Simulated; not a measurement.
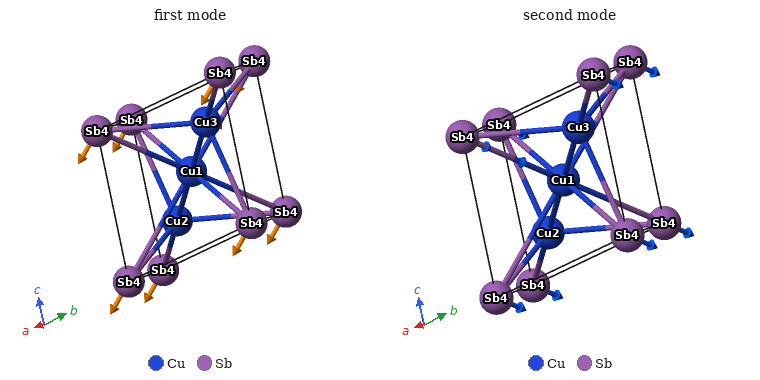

The system is Cu3Sb (Fm-3m, No. 225; 4 atoms in the cell); the picture shows the reference structure; its two panels give the patterns of the first and the second mode as arrows. The energy is mapped over two normal modes frozen in (zone-centre modes of the 4-atom cell of this scan). First axis: amplitude of mode 4 (83 cm⁻¹), largest displacement. Second axis: amplitude of mode 5 (83 cm⁻¹), largest displacement. Nothing is relaxed (the cell and all other modes fixed). Grid: 7 × 7 points; 10 points were computed and 39 follow by symmetry. Points are written as (first, second). Energies are in eV per cell, from the lowest grid point. All numbers below come from DFT PBEsol, scalar-relativistic, plane waves, PAW. Settings: cutoff 520 eV, k-mesh 12×12×12, gaussian smearing 0.15 eV, no spin polarisation.

Its coordinates:

```yaml
crystal:
  lattice:
    - [0.00000, 3.06632, 3.06632]
    - [3.06632, 0.00000, 3.06632]
    - [3.06632, 3.06632, 0.00000]
  atoms:
    - { symbol: Cu, position: [0.50000, 0.50000, 0.50000] }
    - { symbol: Cu, position: [0.25000, 0.25000, 0.25000] }
    - { symbol: Cu, position: [0.75000, 0.75000, 0.75000] }
    - { symbol: Sb, position: [0.00000, 0.00000, 0.00000] }
```

The input of one point:

```yaml
crystal:
  lattice:
    - [0.0, 3.0663241523, 3.0663241523]
    - [3.0663241523, 0.0, 3.0663241523]
    - [3.0663241523, 3.0663241523, 0.0]
  atoms:
    - { symbol: Cu, position: [0.5, 0.5, 0.5] }
    - { symbol: Cu, position: [0.25, 0.25, 0.25] }
    - { symbol: Cu, position: [0.75, 0.75, 0.75] }
    - { symbol: Sb, position: [0.0, 0.0, 0.0] }
basis:
  ecutwfc: 520.0
kpoints:
  mp_grid: { grid: [12, 12, 12] }
hamiltonian:
  xc: pbesol
scf:
  occupations: { method: gaussian, width: 0.15 }
output:
  forces: true
  stress: true
  eigenvalues: true
```

Range: amplitude of mode 4 (83 cm⁻¹), largest displacement from −0.506 to 0.506 Å; amplitude of mode 5 (83 cm⁻¹), largest displacement from −0.506 to 0.506 Å.

### Predict the map.

The lowest grid point is at (0.000 Å, 0.000 Å). It is the only kind of minimum in the scanned range. The highest grid point, (−0.506 Å, −0.506 Å), lies 1.64 eV above the lowest.

```
second ↓, first →  −0.506  −0.337  −0.169  0.000  0.169  0.337  0.506
            0.506    1.64    1.07    0.81   0.74   0.81   1.07   1.64
            0.337    1.07    0.51    0.28   0.22   0.28   0.51   1.07
            0.169    0.81    0.28    0.08   0.04   0.08   0.28   0.81
            0.000    0.74    0.22    0.04   0.00   0.04   0.22   0.74
           −0.169    0.81    0.28    0.08   0.04   0.08   0.28   0.81
           −0.337    1.07    0.51    0.28   0.22   0.28   0.51   1.07
           −0.506    1.64    1.07    0.81   0.74   0.81   1.07   1.64
```

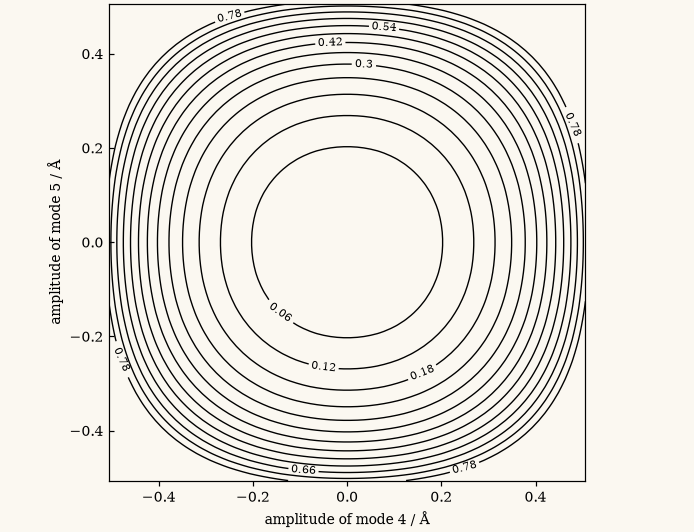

In the figure: contour lines labelled in eV (none above 0.78). Between grid points the surface is interpolated.

Each point was launched as `dft run input.yaml --threads 2 --pin off --max-ram 4096MiB --backend cpu --events-out ev --progress --plain --runs-dir out`. Time for the 10 points that were run: 7.2 min on 2 threads of Intel(R) Xeon(R) Platinum 8259CL CPU @ 2.50GHz (Skylake/Cascade Lake), on a shared host.
